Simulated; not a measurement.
## Electronic structure of Ni in real space

```cif
data_structure
_symmetry_space_group_name_H-M 'P 1'
_symmetry_Int_Tables_number 1
_cell_length_a 2.5128
_cell_length_b 2.5128
_cell_length_c 6.0631
_cell_angle_alpha 90.000
_cell_angle_beta 90.000
_cell_angle_gamma 120.000
_cell_volume 33.15
loop_
_atom_site_label
_atom_site_type_symbol
_atom_site_fract_x
_atom_site_fract_y
_atom_site_fract_z
_atom_site_occupancy
Ni1 Ni 0.00000 0.00000 0.00000 1
Ni2 Ni 0.66667 0.33333 0.33333 1
Ni3 Ni 0.33333 0.66667 0.66667 1
```

Space group R-3m; changed on purpose from its base cell (equal xy, yz and zx shear strains of -1 %, PAW files); computed pressure about −3 GPa in this cell; spin-polarised.

Method: DFT, PBE, PAW with the program's default frozen-core files, scalar-relativistic.

In a PAW calculation such maps are meaningful between the atoms, not at the nuclei.

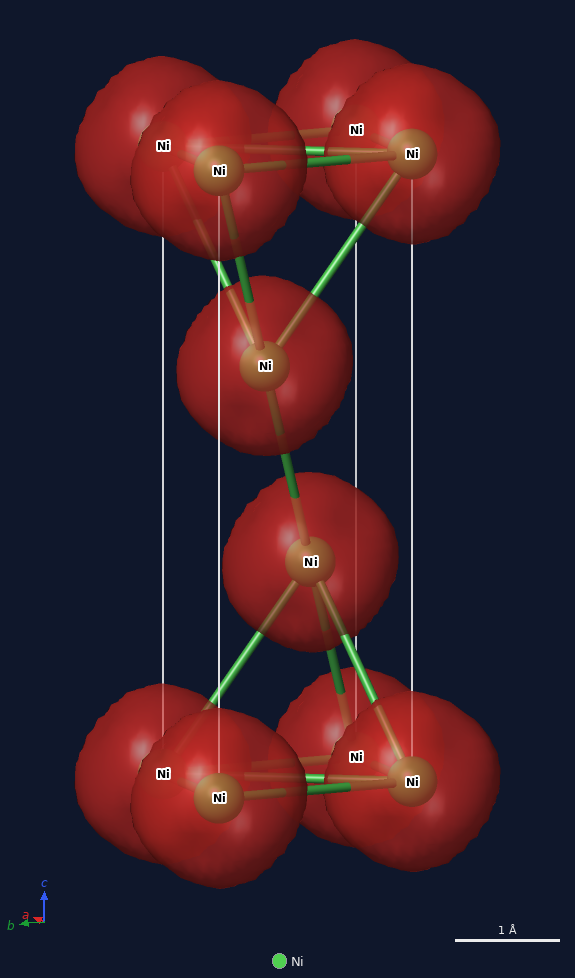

Figure 1. Isosurface of the magnetisation density (up minus down) at +0.03 e/Å³ (red), seen at an oblique angle. Sticks mark near contacts.

Where is the spin, and how is it ordered?

Answer. The largest spin moments sit on Ni: +0.7 μB (×3) in one cell of 3 atoms: parallel main moments, as the calculation's own cell holds one site of this kind. The cell of the calculation (1 atoms) carries 0.6 μB of net spin moment.

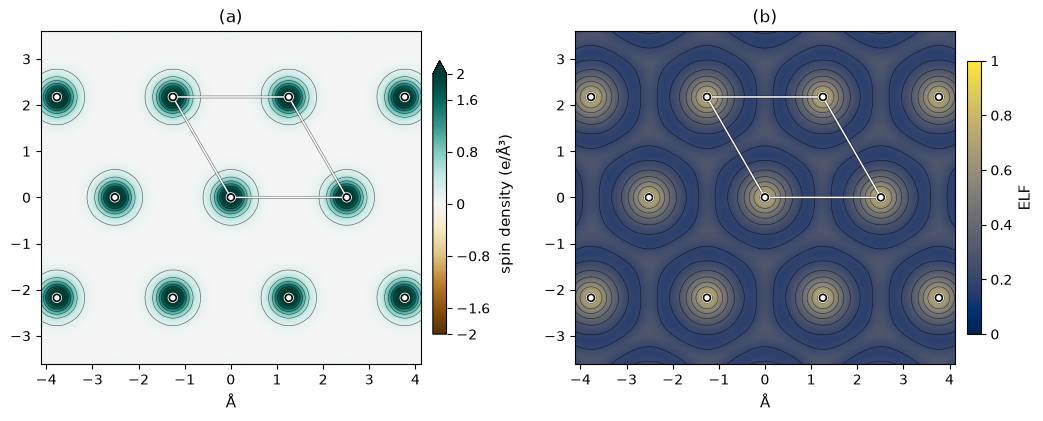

Figure 2. (a) magnetisation density (up minus down); (b) electron localisation function on the (001) plane of the conventional cell. Circles mark the nuclei in the plane (Ni).

Read the bonding off the picture.

Answer.
- The section cuts through Ni sites.
- Ni–Ni (2.51 Å): the ELF is about 0.25 at the midpoint (no localised pair shows between them).
- The features right at Ni lie inside the PAW spheres, where the map follows smoothed inner orbitals and isn't to be read closely.

Metal or insulator at this level of theory?

Answer. It is metallic or semimetallic at this level of theory: no gap opens.

The run behind this took 17 s of wall time on one thread of Intel Xeon 6975P-C (Granite Rapids), with a peak memory of 0.58 GiB. Launch command: `dft run input.yaml --threads 1 --pin off --max-ram 3072MiB --backend cpu --events-out ev --progress --plain --runs-dir out`. The host was shared, and the program was a development build.
